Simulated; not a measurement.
Consider VN2.

```
CELL_PARAMETERS angstrom
4.41437 0.00000 0.00000
0.00000 4.41437 0.00000
0.00000 0.00000 4.72006
ATOMIC_POSITIONS crystal
V 0.00000 0.00000 0.25000
V 0.50000 0.50000 0.75000
V 0.00000 0.00000 0.75000
V 0.50000 0.50000 0.25000
N 0.61357 0.11357 0.00000
N 0.11357 0.61357 0.50000
N 0.38643 0.11357 0.50000
N 0.88643 0.61357 0.00000
N 0.38643 0.88643 0.00000
N 0.88643 0.38643 0.50000
N 0.11357 0.38643 0.00000
N 0.61357 0.88643 0.50000
```

Space group I4/mcm; changed on purpose from its base cell (strain +0.025 along x and y, -0.050 along z, atoms carried along); computed without spin polarisation.

Level of theory: DFT PBE, scalar-relativistic, plane waves, PAW.

Predict the valence pseudo-density and electron localisation function between the atoms.

Answer. V–N (2.13 Å): the density is about 0.53 e/Å³ at the midpoint; the ELF peaks at about 0.90 in the valence shell of N, 0.7 Å from its nucleus, and is about 0.30 at the midpoint (no localised pair shows between them).

Does the calculation give a band gap?

Answer. It has no gap at the Fermi level in this calculation; for some compounds with open d or f shells that is a failure of the functional, or of the magnetic order tried, and not a property.

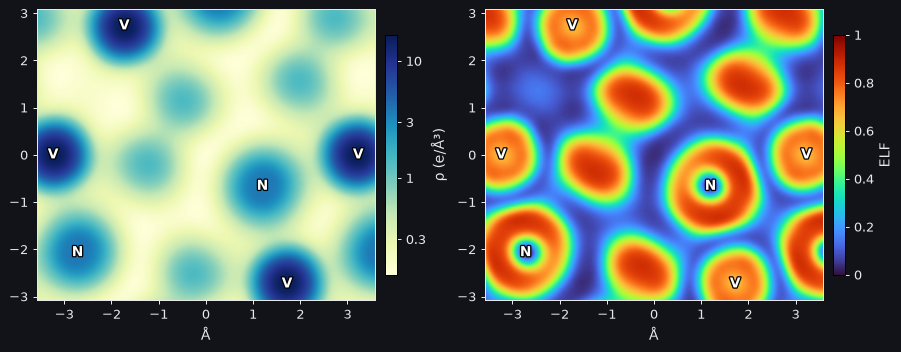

Computed valence pseudo-density and electron localisation function on the (111) plane of the conventional cell, in this order. Atoms just off the plane (N, 0.7 Å away) can leave unmarked features too.

In a PAW calculation such maps are meaningful between the atoms, not at the nuclei.

The PBE single point behind this (6 atoms in its input) needed 7.5 s (wall time) on 2 threads of Intel Xeon 6975P-C (Granite Rapids), with a peak memory of 0.62 GiB. Launch command: `dft run input.yaml --threads 2 --pin off --max-ram 5120MiB --backend cpu --events-out ev --progress --plain --runs-dir out`. The host was shared, so the time is rough. The program was a development build.
